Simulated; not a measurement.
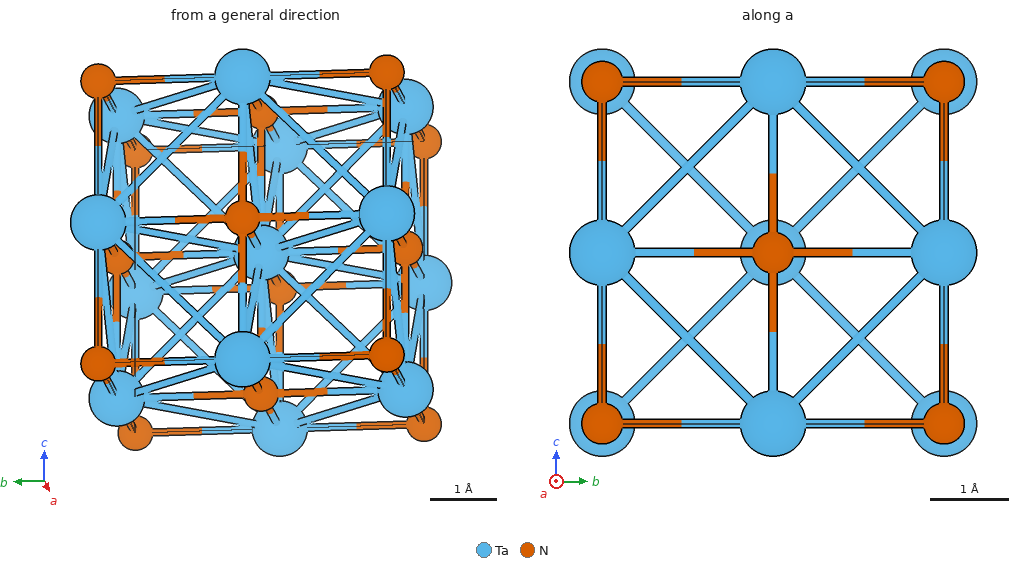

Ball-and-stick drawing of the structure, looking from a general direction and along the a axis. Thin lines show the conventional unit cell, with boundary atoms drawn in all their periodic places.

Contacts drawn as bonds: N–Ta up to 2.78 Å, Ta–Ta up to 3.13 Å (cut-off distances).

**What is the formula unit?**

TaN. The cell holds 4 Ta, 4 N, counting shared atoms by their share.

**What are the crystal system and the lattice centring?**

Face-centred cubic.

**Give the prototype.**

Rock salt (NaCl type).

The initial geometry was a structure as deposited in the Crystallography Open Database. Earlier steps of the study, as a rule a relaxation of our own, may have changed the cell and positions, so they can lie some per cent off the listed ones. It was run through an electronic-structure code as a DFT input.

A run of the PBE single point behind this (8 atoms in its input) took 0.91 s (wall time) on 4 threads of virtual AMD Turin (Zen 5), with a peak memory of 0.44 GiB. The host was shared, and the program was a development build.
